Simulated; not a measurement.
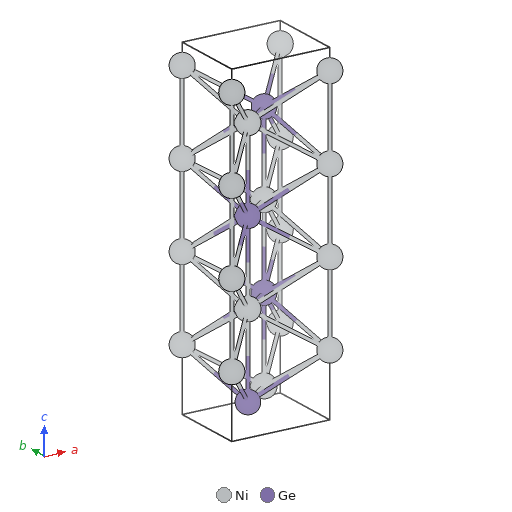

System: Ni₂Ge, space group P6_3/mmc (No. 194). The picture shows the cell.

Structure:
```yaml
crystal:
  lattice:
    - [-3.97196, 0.00000, 0.00000]
    - [-1.98598, -3.43982, 0.00000]
    - [0.00000, 0.00000, 10.02812]
  atoms:
    - { symbol: Ni, position: [0.66667, 0.66667, 0.06250] }
    - { symbol: Ni, position: [0.66667, 0.66667, 0.56250] }
    - { symbol: Ni, position: [0.33333, 0.33333, 0.31250] }
    - { symbol: Ni, position: [0.33333, 0.33333, 0.81250] }
    - { symbol: Ni, position: [0.00000, 0.00000, 0.93750] }
    - { symbol: Ni, position: [0.00000, 0.00000, 0.43750] }
    - { symbol: Ni, position: [0.00000, 0.00000, 0.18750] }
    - { symbol: Ni, position: [0.00000, 0.00000, 0.68750] }
    - { symbol: Ge, position: [0.66667, 0.66667, 0.31250] }
    - { symbol: Ge, position: [0.66667, 0.66667, 0.81250] }
    - { symbol: Ge, position: [0.33333, 0.33333, 0.06250] }
    - { symbol: Ge, position: [0.33333, 0.33333, 0.56250] }
```

Computed with an electronic-structure code: rigid opening of a crystal across a plane by lengthening cell vector c along the normal, one cut a cell, unrelaxed, by plane-wave density functional theory with PAW datasets, free energies less that of the undisturbed cell; scalar-relativistic. Level: PBEsol, no spin polarisation.

```csv
setting,value
wave cutoff,420 eV
k mesh,14×14×5
occupations,Gaussian
smearing width,0.15 eV
k shift,"(0, 0, 0) (mesh steps)"
start,relaxed
height of the cut,0 (fraction of cell vector c)
```

What does the calculation give for the separation energy against opening? The opening takes the values 0.0, 0.5, 1.0, 3.0 Å.

The separation energy rises from 0.0 mJ/m² at opening 0.0 Å to 3935.6 mJ/m² at 3.0 Å.

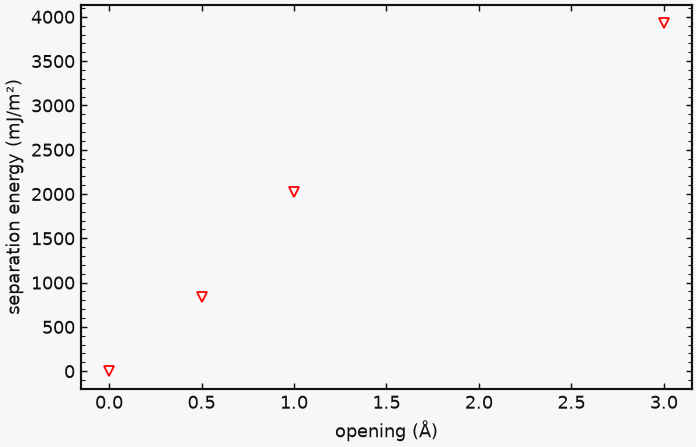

Limits of the calculation: no spin polarisation, a magnetic state may lie lower.

Run times: 3 of the runs behind this (PBEsol single point; inputs of 12 atoms) took 33 s to 2.4 min of wall time each, on 2 threads of Arm Neoverse V2. Launch command: `dft run input.yaml --threads 2 --pin off --max-ram 5120MiB --backend cpu --events-out ev --progress --plain --runs-dir out`. The hosts were shared with other jobs. The program was a development build.
